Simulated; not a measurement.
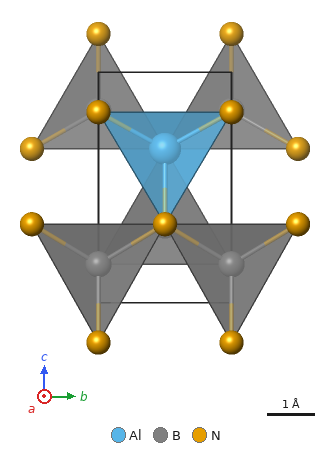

Starting structure of a crystal of AlB3N4 (a generated structure, set up in Pm) (coarse preliminary run). Style: polyhedral. Shown: the cell of the calculation, along the a axis.

Case: Ga → B on all its sites, cell and atoms relaxed.

Computed with an electronic-structure code, DFT PBEsol, scalar-relativistic, plane waves, PAW.

Input file:
```yaml
crystal:
  lattice:
    - [4.6534066651, 0.0, 0.0001099511]
    - [0.0, 2.8640520237, 0.0]
    - [-0.0032447543, 0.0, 4.9575884907]
  atoms:
    - { symbol: Al, position: [0.0006034235, 0.5, 0.6673576246] }
    - { symbol: B, position: [0.4991167026, 0.5, 0.3349195796] }
    - { symbol: B, position: [0.499027384, 0.0, 0.8315570006] }
    - { symbol: B, position: [0.9998617813, 0.0, 0.1661805284] }
    - { symbol: "N", position: [0.1196687536, 0.5, 0.3400974151] }
    - { symbol: "N", position: [0.1176459797, 0.0, 0.8263760593] }
    - { symbol: "N", position: [0.6204436392, 0.0, 0.1662162869] }
    - { symbol: "N", position: [0.6312323461, 0.5, 0.6672965055] }
basis:
  ecutwfc: 420
kpoints:
  mp_grid: { grid: [4, 8, 4] }
hamiltonian:
  xc: pbesol
scf:
  occupations: { method: gaussian, width: 0.1 }
output:
  forces: true
  stress: true
  eigenvalues: true
relax:
  adjacent_minimum: "off"
  f_tol: 0.05
  max_steps: 60
  cell: { stress_tol: 0.5 }
```

Command:
```bash
dft run input.yaml --threads 2 --pin off --max-ram 5120MiB --backend cpu --events-out ev --progress --plain --runs-dir out
```

Question: Predict the outcome.

Answer: Over 6 accepted moves (8 points after the start) the energy falls by 454 meV per atom. The largest force component goes from 6.7 to 0.0061 eV/Å. The pressure goes from −28.28 to 0.01 GPa. The SCF was repeated twice at an unchanged geometry on a basis and grid sized afresh for the cell, which shifted the energy by 2.8 meV per atom at most. N6 moves most relative to the cell: 0.24 Å along [1 0 2]. By element the largest moves are N 0.24 Å, B 0.07 Å, Al 0.01 Å. The volume changes by −15.6 %, with a 4.653 → 4.402 Å (−5.4 %), b 2.864 → 2.679 Å (−6.5 %), c 4.958 → 4.729 Å (−4.6 %), β 90.0° → 89.7°. Some distances before and after: B4–N6 1.772 → 1.499 Å, B3–N6 1.775 → 1.521 Å, B2–N5 1.766 → 1.581 Å, B4–N5 1.762 → 1.603 Å. Among the angles between lasting bonds that change: N6–Al1–N6 112.4° → 98.2°, Al1–N6–Al1 112.4° → 98.2°, B3–N6–B4 107.2° → 118.5°. The space group stays Pm (No. 6).

After the run, drawn alike:

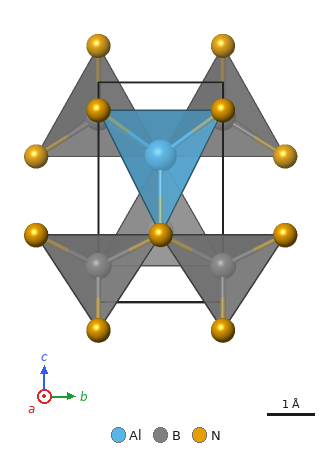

The PBEsol cell relaxation behind this (8 atoms in its input) needed 14 s of wall time on 2 threads of AMD EPYC 9R45 (Zen 5), with a peak memory of 0.48 GiB. The host was shared, and the program was a development build.
